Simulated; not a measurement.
System: ScPt.

Space group Pm-3m; the calculation finds a residual pressure of about 5 GPa at this fixed cell. Spin-orbit coupling, left out here, splits and shifts the levels of such heavy elements, by tenths of an eV up to several eV.

```
Sc Pt
1.0
     3.27000    0.00000    0.00000
     0.00000    3.27000    0.00000
     0.00000    0.00000    3.27000
Sc Pt
1 1
Direct
  0.50000 0.50000 0.50000
  0.00000 0.00000 0.00000
```

Theory: DFT PBE, scalar-relativistic, plane waves, PAW.

What makes up the frontier states of this crystal?

The calculation finds no gap at the Fermi level.
The states at the Fermi level: Sc 3d (60 %), Pt 5d (25 %) and Sc 4s (10 %) by Löwdin projection on a minimal orbital set; in space Pt about 65 % and Sc about 35 %. The two measures disagree here: the projection uses a minimal set of atomic orbitals, while the spatial cells share out diffuse density by volume.

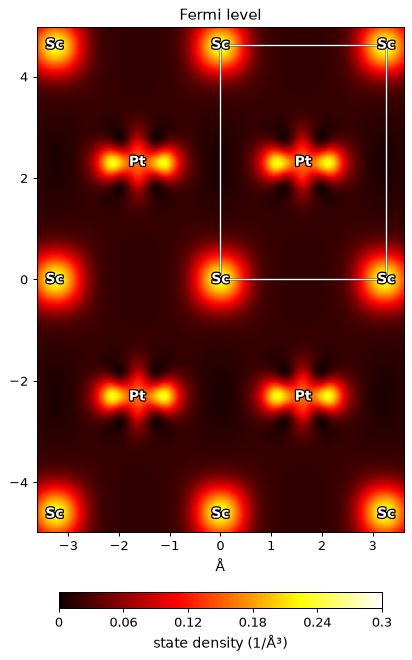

Computed densities of these states (window −0.25 to +0.25 eV about the Fermi level) on the (011) plane of the conventional cell.

Core electrons are frozen (PAW), so the fields are smoothed inside the atomic spheres.

Of two timed runs behind this (inputs of 2 atoms), the shorter took 3.9 s of wall time and the longer 18 s, on one thread of Arm Neoverse N1. Launch command: `dft run input.yaml --threads 1 --pin off --max-ram 2560MiB --backend cpu --events-out ev --progress --plain --runs-dir out`. The hosts were shared, so the times are rough. The program was a development build.
